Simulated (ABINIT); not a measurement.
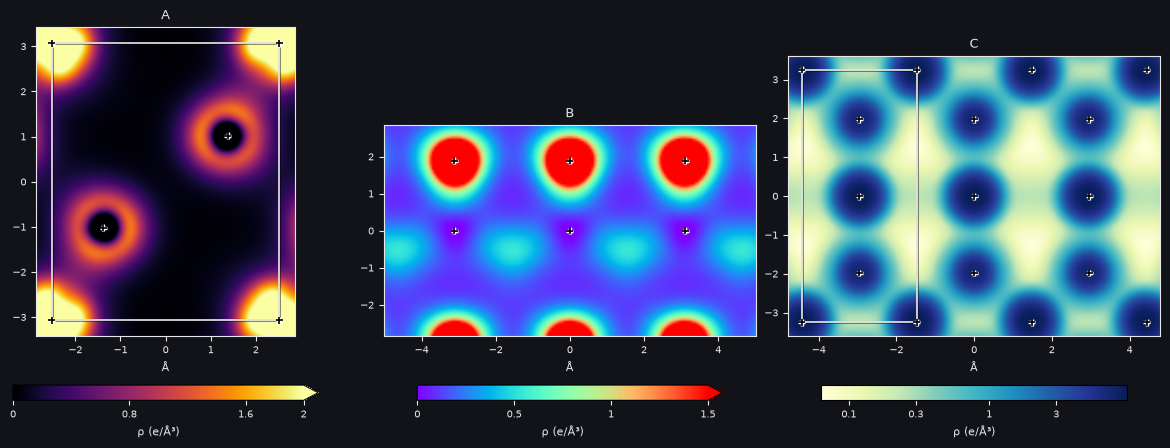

The valence charge density (pseudo) of 3 systems, each on a plane through atoms (crosses mark nuclei in the plane).

Theory: Kohn-Sham DFT of a periodic cell, PBE, JTH PAW PBE v2.0 in ABINIT 10.8.3.

System 1: AlN, the (100) plane of the conventional cell. Space group P6₃mc; computed pressure about 4 GPa in this cell.

System 2: TiO₂, the (110) plane of the conventional cell. Space group P4₂/mnm; a cell that goes back to a database of computed crystals (as listed there, or changed since), not necessarily the ambient phase; computed pressure about 4 GPa in this cell.

```xyz
6
Lattice="4.5998 0.0000 0.0000 0.0000 4.5998 0.0000 0.0000 0.0000 2.9592" Properties=species:S:1:pos:R:3 pbc="T T T"
Ti    0.0000    0.0000    1.4796
Ti    2.2999    2.2999    0.0000
O     1.3998    1.3998    1.4796
O     0.9001    3.6997    0.0000
O     3.6997    0.9001    0.0000
O     3.2000    3.2000    1.4796
```

System 3: PtS₂, the (110) plane of the conventional cell. Space group P-3m1; not relaxed (largest force 1.4 eV/Å); computed pressure about 12 GPa in this cell.

Which map belongs to which system?

Answer. Panel A is system 3, PtS₂: the plane holds Pt and S. Pt–S (2.34 Å): ρ at the midpoint is about 0.69 e/Å³. Panel B is system 1, AlN: the plane holds Al and N. Al–N (1.89 Å): ρ at the midpoint is about 0.67 e/Å³. Panel C is system 2, TiO₂: the plane holds Ti and O. Ti–O (1.95 Å): the density is about 0.74 e/Å³ at the midpoint.

Wall-clock times: PBE band structure (2 runs, 3 to 4 atoms), 64 s to 2 min each; PBE single point (6 atoms), 3.4 min. They ran on one thread of Arm Neoverse V1 or Arm Neoverse V2. Launch command: `abinit run.abi > log 2>&1`. This isn't a like-for-like benchmark. The hosts were shared, so the times are rough.
